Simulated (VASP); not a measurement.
Sn2Pt (space group Fm-3m, No. 225). Coordinates: coordinates from a relaxation with VASP, VASP Kohn-Sham DFT of a periodic cell, PBEsol, VASP PAW PBE potentials, recommended.

```
Pt Sn
1.0
     6.45787    0.00000    0.00000
     0.00000    6.45787    0.00000
     0.00000    0.00000    6.45787
Pt Sn
4 8
Cartesian
  0.0000 0.0000 0.0000
  0.0000 3.2289 3.2289
  3.2289 0.0000 3.2289
  3.2289 3.2289 0.0000
  1.6145 1.6145 4.8434
  1.6145 4.8434 4.8434
  1.6145 4.8434 1.6145
  1.6145 1.6145 1.6145
  4.8434 1.6145 1.6145
  4.8434 4.8434 1.6145
  4.8434 4.8434 4.8434
  4.8434 1.6145 4.8434
```

Bonds are taken as Pt–Sn below 3.1 Å. The graph is simplified in the usual way: terminal and isolated atoms are pruned, two-connected atoms become edges.

What net does this leave?

The result is a binodal (4,8)-connected, three-periodic net: Sn is a 4-connected node; Pt is an 8-connected node, in the ratio 2:1. It is the flu net, known from fluorite. It is a single net, without interpenetration.

```tsv
node	links	point symbol	coordination sequence
Sn	4	4⁶	4 22 24 82 64
Pt	8	4¹²·6¹²·8⁴	8 12 48 42 128
```

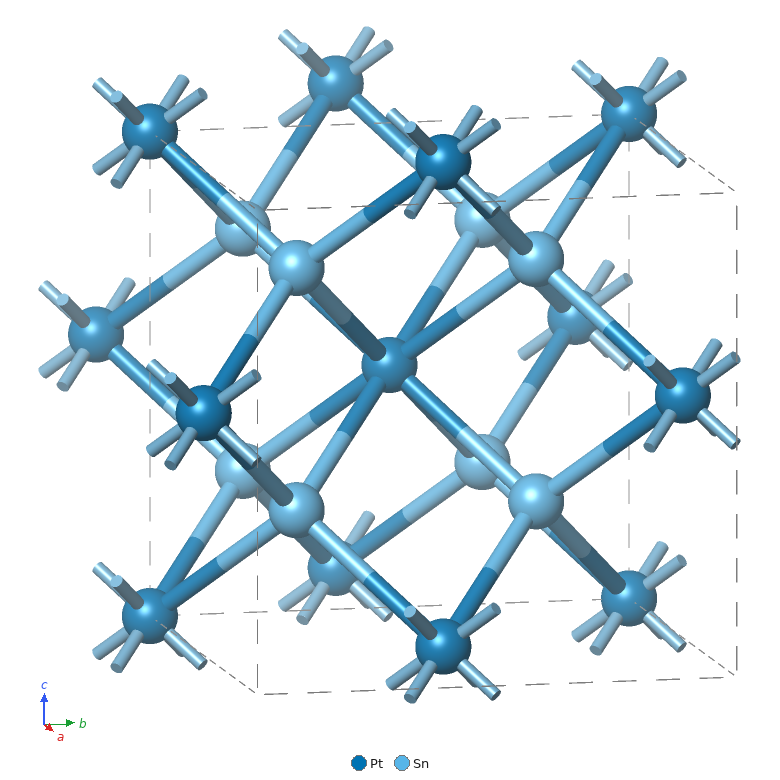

Nodes are coloured by topological kind. Short stubs are edges that leave the cut-out.

The PBEsol cell relaxation behind this (3 atoms in its input) took 76 s of wall time on one MPI rank of Intel Xeon Platinum 8375C (Ice Lake). The command was `mpirun -np 1 vasp_std > vasp.out`. The host was shared, so the time is rough.
